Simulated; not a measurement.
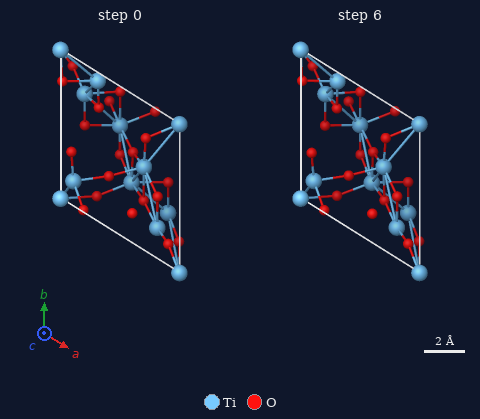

The structure of a defect cell of composition Ti9O20 (cell charge −1) before (left) and after (right) a relaxation, at one scale.

A ball-and-stick model of the cell of the calculation, seen along the c axis.

Computed with an electronic-structure code, DFT PBEsol, scalar-relativistic, plane waves, PAW. Settings: plane-wave cutoff 420 eV; k-point mesh 2 × 2 × 2; occupations gaussian; smearing width 0.02 eV; mesh shifted by (0.5, 0.5, 0.5); collinear spin; atoms relaxed in a fixed cell; force threshold 0.03 eV/Å; at most 40 steps.

Question: Summarise the run.

Answer: Over 5 accepted moves (6 points after the start) the energy falls by 46.0 meV per cell of the calculation. Largest force component: 0.38 eV/Å at the start, 0.023 eV/Å at the end. The line search rejected the trial step at point 3 of the run, counted from 0. The largest move is that of an O atom, 0.11 Å roughly along [−3 −2 −1]. Largest moves by element: O 0.11 Å, Ti 0.04 Å. The cell stays as it was. Near-neighbour distances that change, for instance: O–Ti 2.124 → 2.161 Å, Ti–Ti 2.913 → 2.948 Å, O–Ti 1.921 → 1.888 Å, Ti–Ti 3.091 → 3.121 Å. Cost: 83 s on 8 threads of Arm Neoverse V2 (shared host), peak memory 1.8 GiB.

Limits of the set-up: the k-point mesh may be coarse for a cell with partly filled bands; the periodic images lie only 7.6 Å apart, so the values are limited by the cell's size; the cell is charged, on a uniform background, and energies carry no finite-size correction.
